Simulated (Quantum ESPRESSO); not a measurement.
# Band-structure run, with input and output: TaRu (part 3 of 3)

TaRu (P4/mmm, 2 atoms in the cell); Kohn-Sham DFT of a periodic cell, PBEsol, spin-orbit coupling, PseudoDojo 0.4 FR PBE standard, no spin polarisation (Quantum ESPRESSO 7.5); cutoff 1142.88 eV, 9×9×8 k-mesh, fermi-dirac of 0.05 eV. The structure derives from an entry of the Crystallography Open Database.

Geometry of the input (Å; fractional positions):
```
3.0530  0.0000  0.0000
0.0000  3.0530  0.0000
0.0000  0.0000  3.3890
Ta 0.5000  0.5000  0.5000
Ru 0.0000  0.0000  0.0000
```

The program's output, continued
```
   -51.5451 -51.5451 -46.6932 -46.6932 -23.9240 -23.9240 -20.6163 -20.6163
   -20.5032 -20.5032 -19.6099 -19.6099 -11.1498 -11.1498 -10.8399 -10.8399
    16.1170  16.1170  16.9791  16.9791  17.5269  17.5269  18.2177  18.2177
    18.8293  18.8293  19.1414  19.1414  20.6928  20.6928  21.4317  21.4317
    22.4585  22.4585  23.6222  23.6222  24.6205  24.6205  27.0702  27.0702
    33.6629  33.6629  34.9366  34.9366

          k = 0.1541 0.6163 0.3123 (  2770 PWs)   bands (ev):

   -51.5441 -51.5441 -46.6912 -46.6912 -23.9302 -23.9302 -20.6576 -20.6576
   -20.5122 -20.5122 -19.5797 -19.5797 -11.1508 -11.1508 -10.8573 -10.8573
    15.8854  15.8854  16.4652  16.4652  17.9930  17.9930  18.1440  18.1440
    18.7587  18.7587  19.3868  19.3868  21.3649  21.3649  21.4752  21.4752
    22.6346  22.6346  24.6457  24.6457  25.2433  25.2433  27.3098  27.3098
    31.8805  31.8805  33.7945  33.7945

          k = 0.1541 0.6163 0.4684 (  2775 PWs)   bands (ev):

   -51.5431 -51.5431 -46.6892 -46.6892 -23.9365 -23.9365 -20.6996 -20.6996
   -20.5177 -20.5177 -19.5523 -19.5523 -11.1549 -11.1549 -10.8710 -10.8710
    15.6231  15.6231  16.0117  16.0117  17.8627  17.8627  17.9671  17.9671
    19.5116  19.5116  20.3016  20.3016  21.4602  21.4602  22.1757  22.1757
    22.4444  22.4444  25.4175  25.4175  25.8164  25.8164  27.1819  27.1819
    30.7041  30.7041  32.9389  32.9389

          k = 0.1541 0.6163-0.6246 (  2770 PWs)   bands (ev):

   -51.5427 -51.5427 -46.6884 -46.6884 -23.9391 -23.9391 -20.7168 -20.7168
   -20.5195 -20.5195 -19.5416 -19.5416 -11.1577 -11.1577 -10.8754 -10.8754
    15.5211  15.5211  15.8418  15.8418  17.7713  17.7713  17.8030  17.8030
    20.4217  20.4217  20.7572  20.7572  21.1603  21.1603  22.2182  22.2182
    22.6153  22.6153  25.3700  25.3700  26.4199  26.4199  26.7653  26.7653
    30.3665  30.3665  32.7484  32.7484

          k = 0.3081 0.3081 0.0000 (  2784 PWs)   bands (ev):

   -51.5494 -51.5494 -46.6986 -46.6986 -23.9160 -23.9160 -20.5615 -20.5615
   -20.5267 -20.5267 -19.5877 -19.5877 -10.9697 -10.9697 -10.9125 -10.9125
    14.6144  14.6144  16.4512  16.4512  17.2234  17.2234  17.9070  17.9070
    19.0391  19.0391  19.3896  19.3896  21.8345  21.8345  22.3220  22.3220
    22.3630  22.3630  22.8172  22.8172  25.7804  25.7804  29.4490  29.4490
    31.3893  31.3893  33.0844  33.0844

          k = 0.3081 0.3081 0.1561 (  2779 PWs)   bands (ev):

   -51.5489 -51.5489 -46.6980 -46.6980 -23.9174 -23.9174 -20.5633 -20.5633
   -20.5365 -20.5365 -19.5846 -19.5846 -10.9686 -10.9686 -10.9301 -10.9301
    14.8627  14.8627  16.6959  16.6959  17.2830  17.2830  17.8985  17.8985
    18.7058  18.7058  18.9883  18.9883  22.1421  22.1421  22.3594  22.3594
    22.7154  22.7154  22.9915  22.9915  24.9952  24.9952  30.4563  30.4563
    31.1273  31.1273  32.4405  32.4405

          k = 0.3081 0.3081 0.3123 (  2773 PWs)   bands (ev):

   -51.5476 -51.5476 -46.6966 -46.6966 -23.9208 -23.9208 -20.5818 -20.5818
   -20.5455 -20.5455 -19.5778 -19.5778 -10.9843 -10.9843 -10.9537 -10.9537
    15.4981  15.4981  17.3044  17.3044  17.4422  17.4422  17.8839  17.8839
    18.1825  18.1825  18.3660  18.3660  22.1536  22.1536  22.3202  22.3202
    23.3200  23.3200  23.7238  23.7238  23.8767  23.8767  29.9762  29.9762
    31.8044  31.8044  32.6048  32.6048

          k = 0.3081 0.3081 0.4684 (  2765 PWs)   bands (ev):

   -51.5463 -51.5463 -46.6951 -46.6951 -23.9242 -23.9242 -20.6098 -20.6098
   -20.5440 -20.5440 -19.5719 -19.5719 -11.0256 -11.0256 -10.9511 -10.9511
    16.1560  16.1560  17.3281  17.3281  17.5995  17.5995  17.8876  17.8876
    18.2493  18.2493  18.4985  18.4985  21.5383  21.5383  22.1321  22.1321
    22.7802  22.7802  23.8431  23.8431  25.0925  25.0925  28.3316  28.3316
    32.2308  32.2308  34.4222  34.4222

          k = 0.3081 0.3081-0.6246 (  2766 PWs)   bands (ev):

   -51.5458 -51.5458 -46.6945 -46.6945 -23.9256 -23.9256 -20.6217 -20.6217
   -20.5428 -20.5428 -19.5697 -19.5697 -11.0435 -11.0435 -10.9491 -10.9491
    16.4326  16.4326  17.0623  17.0623  17.6728  17.6728  17.8896  17.8896
    18.4321  18.4321  19.0775  19.0775  20.8516  20.8516  22.1815  22.1815
    22.3428  22.3428  24.0349  24.0349  26.4457  26.4457  26.7481  26.7481
    32.9080  32.9080  33.6464  33.6464

          k = 0.3081 0.4622 0.0000 (  2775 PWs)   bands (ev):

   -51.5450 -51.5450 -46.6918 -46.6918 -23.9263 -23.9263 -20.6067 -20.6067
   -20.5254 -20.5254 -19.6001 -19.6001 -11.0749 -11.0749 -10.9094 -10.9094
    15.3589  15.3589  16.5813  16.5813  17.6412  17.6412  17.9458  17.9458
    18.6370  18.6370  19.1440  19.1440  21.4906  21.4906  22.3945  22.3945
    22.6909  22.6909  23.2443  23.2443  25.5230  25.5230  28.0611  28.0611
    32.4600  32.4600  34.6219  34.6219

          k = 0.3081 0.4622 0.1561 (  2763 PWs)   bands (ev):

   -51.5445 -51.5445 -46.6910 -46.6910 -23.9281 -23.9281 -20.6093 -20.6093
   -20.5340 -20.5340 -19.5975 -19.5975 -11.0752 -11.0752 -10.9242 -10.9242
    15.5887  15.5887  16.8246  16.8246  17.6588  17.6588  17.7818  17.7818
    18.4550  18.4550  18.8457  18.8457  21.8718  21.8718  22.2387  22.2387
    23.0671  23.0671  23.4435  23.4435  24.9941  24.9941  28.9333  28.9333
    31.8552  31.8552  34.0074  34.0074

          k = 0.3081 0.4622 0.3123 (  2772 PWs)   bands (ev):

   -51.5434 -51.5434 -46.6893 -46.6893 -23.9323 -23.9323 -20.6216 -20.6216
   -20.5479 -20.5479 -19.5920 -19.5920 -11.0794 -11.0794 -10.9559 -10.9559
    16.1055  16.1055  17.2681  17.2681  17.5199  17.5199  17.8336  17.8336
    18.1177  18.1177  18.5159  18.5159  21.9985  21.9985  22.4608  22.4608
    22.9288  22.9288  24.2184  24.2184  24.8250  24.8250  30.1600  30.1600
    30.6822  30.6822  33.6334  33.6335

          k = 0.3081 0.4622 0.4684 (  2766 PWs)   bands (ev):

   -51.5423 -51.5423 -46.6875 -46.6875 -23.9367 -23.9367 -20.6418 -20.6418
   -20.5529 -20.5529 -19.5873 -19.5873 -11.0913 -11.0913 -10.9795 -10.9795
    16.4047  16.4047  16.9584  16.9584  17.7979  17.7979  17.9060  17.9060
    18.4942  18.4942  18.7411  18.7411  21.4023  21.4023  22.4188  22.4188
    22.9839  22.9839  24.3127  24.3127  26.0097  26.0097  28.9860  28.9860
    31.2518  31.2518  33.3995  33.3995

          k = 0.3081 0.4622-0.6246 (  2776 PWs)   bands (ev):

   -51.5418 -51.5418 -46.6868 -46.6868 -23.9384 -23.9384 -20.6517 -20.6517
   -20.5533 -20.5533 -19.5856 -19.5856 -11.0991 -11.0991 -10.9862 -10.9862
    16.4180  16.4180  16.8480  16.8480  17.7912  17.7912  17.8587  17.8587
    18.8454  18.8454  19.4026  19.4026  20.7404  20.7404  22.3009  22.3009
    23.0328  23.0328  24.4015  24.4015  27.3045  27.3045  27.5401  27.5401
    31.8531  31.8531  32.3719  32.3719

          k = 0.3081 0.6163 0.0000 (  2761 PWs)   bands (ev):

   -51.5421 -51.5421 -46.6873 -46.6873 -23.9332 -23.9332 -20.6369 -20.6369
   -20.5233 -20.5233 -19.6086 -19.6086 -11.1481 -11.1481 -10.9006 -10.9006
    15.9413  15.9413  16.4642  16.4642  17.6512  17.6512  18.0420  18.0420
    18.3892  18.3892  19.3311  19.3311  21.6224  21.6224  22.1901  22.1901
    23.3063  23.3063  23.5958  23.5958  25.0002  25.0002  27.0997  27.0997
    33.2974  33.2974  34.7471  34.7471

          k = 0.3081 0.6163 0.1561 (  2768 PWs)   bands (ev):

   -51.5416 -51.5416 -46.6865 -46.6865 -23.9352 -23.9352 -20.6405 -20.6405
   -20.5304 -20.5304 -19.6065 -19.6065 -11.1486 -11.1486 -10.9142 -10.9142
    16.0863  16.0863  16.6401  16.6401  17.6478  17.6478  17.7168  17.7168
    18.5406  18.5406  19.2698  19.2698  21.7749  21.7749  22.0473  22.0473
    22.7084  22.7084  24.5691  24.5691  25.1811  25.1811  27.4757  27.4757
    32.7524  32.7524  34.2763  34.2763

          k = 0.3081 0.6163 0.3123 (  2770 PWs)   bands (ev):

   -51.5406 -51.5406 -46.6845 -46.6845 -23.9401 -23.9401 -20.6531 -20.6531
   -20.5430 -20.5430 -19.6019 -19.6019 -11.1518 -11.1518 -10.9449 -10.9449
    16.2841  16.2841  16.7992  16.7992  17.6579  17.6579  17.7805  17.7805
    18.4836  18.4836  19.2466  19.2466  21.6969  21.6969  22.2440  22.2440
    22.5045  22.5045  25.2661  25.2661  25.9495  25.9495  28.2726  28.2726
    31.4806  31.4806  33.2310  33.2310

          k = 0.3081 0.6163 0.4684 (  2767 PWs)   bands (ev):

   -51.5396 -51.5396 -46.6825 -46.6825 -23.9450 -23.9450 -20.6711 -20.6711
   -20.5495 -20.5495 -19.5980 -19.5980 -11.1585 -11.1585 -10.9716 -10.9716
    16.2958  16.2958  16.6677  16.6677  17.6749  17.6749  17.7865  17.7865
    19.0663  19.0663  19.6775  19.6775  21.3100  21.3100  22.0782  22.0782
    23.0320  23.0320  25.3703  25.3703  27.0298  27.0298  28.6136  28.6136
    30.4165  30.4165  31.9642  31.9642

          k = 0.3081 0.6163-0.6246 (  2780 PWs)   bands (ev):

   -51.5392 -51.5392 -46.6817 -46.6817 -23.9470 -23.9470 -20.6797 -20.6797
   -20.5508 -20.5508 -19.5966 -19.5966 -11.1625 -11.1625 -10.9812 -10.9812
    16.2723  16.2723  16.6110  16.6110  17.5930  17.5930  17.6804  17.6804
    19.8396  19.8396  20.1479  20.1479  20.6734  20.6734  21.9771  21.9771
    23.3093  23.3093  25.3897  25.3897  27.6976  27.6976  28.1662  28.1662
    30.1698  30.1698  31.4615  31.4615

          k = 0.4622 0.4622 0.0000 (  2752 PWs)   bands (ev):

   -51.5408 -51.5408 -46.6844 -46.6844 -23.9387 -23.9387 -20.6565 -20.6565
   -20.5341 -20.5341 -19.5965 -19.5965 -11.1210 -11.1210 -10.9471 -10.9471
    15.4887  15.4887  16.1989  16.1989  17.2018  17.2018  17.8515  17.8515
    18.9707  18.9707  19.7698  19.7698  21.9118  21.9118  22.9695  22.9695
    23.1703  23.1703  23.8098  23.8098  25.8852  25.8852  27.8575  27.8575
    31.7723  31.7723  34.9124  34.9124

          k = 0.4622 0.4622 0.1561 (  2754 PWs)   bands (ev):

   -51.5404 -51.5404 -46.6836 -46.6836 -23.9402 -23.9402 -20.6514 -20.6514
   -20.5430 -20.5430 -19.6014 -19.6014 -11.1206 -11.1206 -10.9664 -10.9664
    15.7709  15.7709  16.4106  16.4106  17.2356  17.2356  17.7459  17.7459
    18.9168  18.9168  19.3629  19.3629  22.0147  22.0147  22.8806  22.8806
    23.1766  23.1766  24.4937  24.4937  25.1980  25.1980  28.9487  28.9487
    31.3744  31.3744  34.0286  34.0286

          k = 0.4622 0.4622 0.3123 (  2763 PWs)   bands (ev):

   -51.5393 -51.5393 -46.6818 -46.6818 -23.9439 -23.9439 -20.6398 -20.6398
   -20.5634 -20.5634 -19.6136 -19.6136 -11.1198 -11.1198 -11.0127 -11.0127
    16.4765  16.4765  16.8998  16.8998  17.3525  17.3525  17.7398  17.7398
    18.5440  18.5440  18.7596  18.7596  21.9815  21.9815  22.5689  22.5689
    23.5753  23.5753  24.5039  24.5039  25.7518  25.7518  30.5188  30.5188
    30.8236  30.8236  32.7384  32.7384

          k = 0.4622 0.4622 0.4684 (  2770 PWs)   bands (ev):

   -51.5383 -51.5383 -46.6799 -46.6799 -23.9477 -23.9477 -20.6312 -20.6312
   -20.5801 -20.5801 -19.6264 -19.6264 -11.1193 -11.1193 -11.0580 -11.0580
    16.8336  16.8336  17.4948  17.4948  17.7108  17.7108  17.8507  17.8507
    18.3825  18.3825  18.4567  18.4567  21.3921  21.3921  22.2256  22.2256
    24.1175  24.1175  24.2999  24.2999  26.9692  26.9692  29.7595  29.7595
    31.4430  31.4430  32.5178  32.5178

          k = 0.4622 0.4622-0.6246 (  2774 PWs)   bands (ev):

   -51.5379 -51.5379 -46.6791 -46.6791 -23.9492 -23.9492 -20.6299 -20.6299
   -20.5845 -20.5845 -19.6319 -19.6319 -11.1194 -11.1194 -11.0763 -11.0763
    16.9416  16.9416  17.3393  17.3393  17.7999  17.7999  18.1417  18.1417
    18.3816  18.3816  18.8970  18.8970  20.7863  20.7863  22.0930  22.0930
    24.1895  24.1895  24.4612  24.4612  27.8847  27.8847  28.8278  28.8278
    30.9881  30.9881  32.3727  32.3727

          k = 0.4622 0.6163 0.0000 (  2751 PWs)   bands (ev):

   -51.5381 -51.5381 -46.6796 -46.6796 -23.9470 -23.9470 -20.6914 -20.6914
   -20.5363 -20.5363 -19.5951 -19.5951 -11.1727 -11.1727 -10.9479 -10.9479
    15.5487  15.5487  15.8642  15.8642  17.0699  17.0699  17.2969  17.2969
    19.6529  19.6529  20.6627  20.6627  22.1381  22.1381  23.2014  23.2014
    23.5525  23.5525  24.7080  24.7080  25.6847  25.6847  26.9993  26.9993
    31.9899  31.9899  33.9061  33.9061

          k = 0.4622 0.6163 0.1561 (  2755 PWs)   bands (ev):

   -51.5377 -51.5377 -46.6788 -46.6788 -23.9484 -23.9484 -20.6834 -20.6834
   -20.5434 -20.5434 -19.6047 -19.6047 -11.1745 -11.1745 -10.9677 -10.9677
    15.7907  15.7907  16.0847  16.0847  17.1227  17.1227  17.3216  17.3216
    19.5190  19.5190  20.3077  20.3077  22.1220  22.1220  22.8218  22.8218
    23.3642  23.3642  25.4316  25.4316  25.7539  25.7539  27.7485  27.7485
    31.7607  31.7607  33.5422  33.5422

          k = 0.4622 0.6163 0.3123 (  2760 PWs)   bands (ev):

   -51.5367 -51.5367 -46.6768 -46.6768 -23.9517 -23.9517 -20.6639 -20.6639
   -20.5603 -20.5603 -19.6285 -19.6285 -11.1792 -11.1792 -11.0145 -11.0145
    16.3388  16.3388  16.6311  16.6311  17.3319  17.3319  17.5447  17.5447
    19.0423  19.0423  19.6269  19.6269  21.9106  21.9106  22.2091  22.2091
    23.6952  23.6952  25.4504  25.4504  27.0432  27.0432  29.0758  29.0758
    31.0639  31.0639  32.3426  32.3426

          k = 0.4622 0.6163 0.4684 (  2767 PWs)   bands (ev):

   -51.5357 -51.5357 -46.6749 -46.6749 -23.9551 -23.9551 -20.6446 -20.6446
   -20.5760 -20.5760 -19.6532 -19.6532 -11.1849 -11.1849 -11.0599 -11.0599
    16.7905  16.7905  17.1761  17.1761  17.6086  17.6086  18.0908  18.0908
    18.5190  18.5190  19.2071  19.2071  21.3325  21.3325  21.9326  21.9326
    24.1787  24.1787  25.4631  25.4631  28.0955  28.0955  29.9786  29.9786
    30.2751  30.2751  30.9712  30.9712

          k = 0.4622 0.6163-0.6246 (  2768 PWs)   bands (ev):

   -51.5353 -51.5353 -46.6741 -46.6741 -23.9565 -23.9565 -20.6371 -20.6371
   -20.5816 -20.5816 -19.6637 -19.6637 -11.1877 -11.1877 -11.0780 -11.0780
    17.0717  17.0717  17.4096  17.4096  17.6665  17.6665  17.7733  17.7733
    18.9519  18.9519  19.2288  19.2288  20.8091  20.8091  21.8516  21.8516
    24.4149  24.4149  25.4833  25.4833  28.5961  28.5961  29.6179  29.6179
    30.0309  30.0309  30.6132  30.6132

          k = 0.6163 0.6163 0.0000 (  2744 PWs)   bands (ev):

   -51.5355 -51.5355 -46.6745 -46.6745 -23.9562 -23.9562 -20.7292 -20.7292
   -20.5408 -20.5408 -19.5878 -19.5878 -11.2076 -11.2076 -10.9580 -10.9580
    15.3071  15.3071  15.5007  15.5007  16.7835  16.7835  16.8596  16.8596
    20.9397  20.9397  21.7842  21.7842  22.5534  22.5534  23.0894  23.0894
    24.0597  24.0597  25.6504  25.6504  25.9625  25.9625  26.6342  26.6342
    31.4710  31.4710  33.1617  33.1617

          k = 0.6163 0.6163 0.1561 (  2755 PWs)   bands (ev):

   -51.5351 -51.5351 -46.6737 -46.6737 -23.9571 -23.9571 -20.7158 -20.7158
   -20.5464 -20.5464 -19.6046 -19.6046 -11.2115 -11.2115 -10.9805 -10.9805
    15.5723  15.5723  15.7581  15.7581  16.8528  16.8528  16.9323  16.9323
    20.7666  20.7666  21.3138  21.3138  22.3108  22.3108  22.5172  22.5172
    24.1848  24.1848  25.9622  25.9622  26.5141  26.5141  27.4325  27.4325
    31.3046  31.3046  32.8630  32.8630

          k = 0.6163 0.6163 0.3123 (  2771 PWs)   bands (ev):

   -51.5341 -51.5341 -46.6718 -46.6718 -23.9595 -23.9595 -20.6815 -20.6815
   -20.5600 -20.5600 -19.6466 -19.6466 -11.2208 -11.2208 -11.0343 -11.0343
    16.2384  16.2384  16.4682  16.4682  17.0710  17.0710  17.2066  17.2066
    20.0454  20.0454  20.2978  20.2978  21.8641  21.8641  22.0092  22.0092
    24.4910  24.4910  26.0374  26.0374  27.9234  27.9234  29.0181  29.0181
    30.7493  30.7493  31.2520  31.2520

          k = 0.6163 0.6163 0.4684 (  2756 PWs)   bands (ev):

   -51.5331 -51.5331 -46.6699 -46.6699 -23.9618 -23.9618 -20.6435 -20.6435
   -20.5745 -20.5745 -19.6914 -19.6914 -11.2301 -11.2301 -11.0874 -11.0874
    16.9235  16.9235  17.3074  17.3074  17.5071  17.5071  17.7987  17.7987
    19.1153  19.1153  19.2692  19.2692  21.3889  21.3889  21.7000  21.7000
    24.8555  24.8555  26.0944  26.0944  28.8977  28.8977  29.5877  29.5877
    30.4001  30.4001  31.2006  31.2007

          k = 0.6163 0.6163-0.6246 (  2754 PWs)   bands (ev):

   -51.5327 -51.5327 -46.6691 -46.6691 -23.9628 -23.9628 -20.6256 -20.6256
   -20.5816 -20.5816 -19.7109 -19.7109 -11.2339 -11.2339 -11.1092 -11.1092
    17.2795  17.2795  17.6315  17.6315  17.9024  17.9024  18.3437  18.3437
    18.6324  18.6324  18.6737  18.6737  20.9073  20.9073  21.6700  21.6700
    25.0394  25.0394  26.1166  26.1166  29.0783  29.0783  29.1519  29.1519
    30.6458  30.6458  31.4390  31.4390

     the Fermi energy is    21.3277 ev

!    total energy              =    -332.17412173 Ry
     estimated scf accuracy    <          1.5E-10 Ry
     smearing contrib. (-TS)   =      -0.00150734 Ry
     internal energy E=F+TS    =    -332.17261439 Ry

     The total energy is F=E-TS. E is the sum of the following terms:
     one-electron contribution =     -57.74375648 Ry
     hartree contribution      =      46.55632348 Ry
     xc contribution           =     -63.31994478 Ry
     ewald contribution        =    -257.66523661 Ry

     convergence has been achieved in  10 iterations

     Forces acting on atoms (cartesian axes, Ry/au):

     atom    1 type  1   force =     0.00000000    0.00000000    0.00000000
     atom    2 type  2   force =     0.00000000    0.00000000    0.00000000

     Total force =     0.000000     Total SCF correction =     0.000000

     Computing stress (Cartesian axis) and pressure

          total   stress  (Ry/bohr**3)                   (kbar)     P=      -39.80
  -0.00028866   0.00000000   0.00000000          -42.46        0.00        0.00
   0.00000000  -0.00028866   0.00000000            0.00      -42.46        0.00
   0.00000000   0.00000000  -0.00023425            0.00        0.00      -34.46

=------------------------------------------------------------------------------=
   JOB DONE.
=------------------------------------------------------------------------------=
```

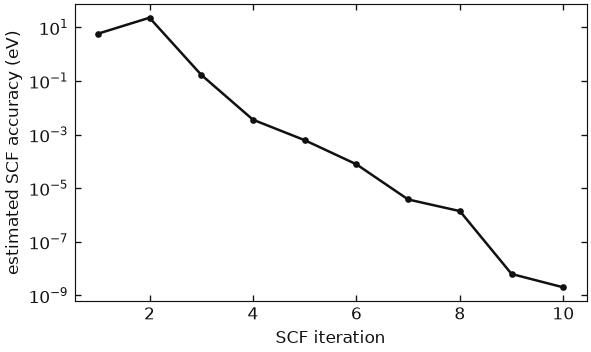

Figure 1. Convergence of the self-consistent field: estimated SCF accuracy against the iteration. The field takes 10 iterations in all.

Summary

| quantity | value |
| --- | --- |
| outcome | converged |
| space group (tolerance 0.01 Å) | P4/mmm (123) |
| electrons treated | 29 |
| free energy | −4519.4592 eV |
| Fermi energy | 21.328 eV |
| gap on the k-point mesh | none (metallic) |
| pressure | −3.98 GPa |
| largest force (length of the vector) | under 0.001 eV/Å |
| wall time | 4.5 min (CPU time 9 min) |
| peak memory | 0.5 GiB |

Further notes kept with the run: potentials made for another functional. Points of doubt noted for this run: potentials made for another functional.

Hardware: 2 MPI ranks of Arm Neoverse V2. The host was shared with other jobs.
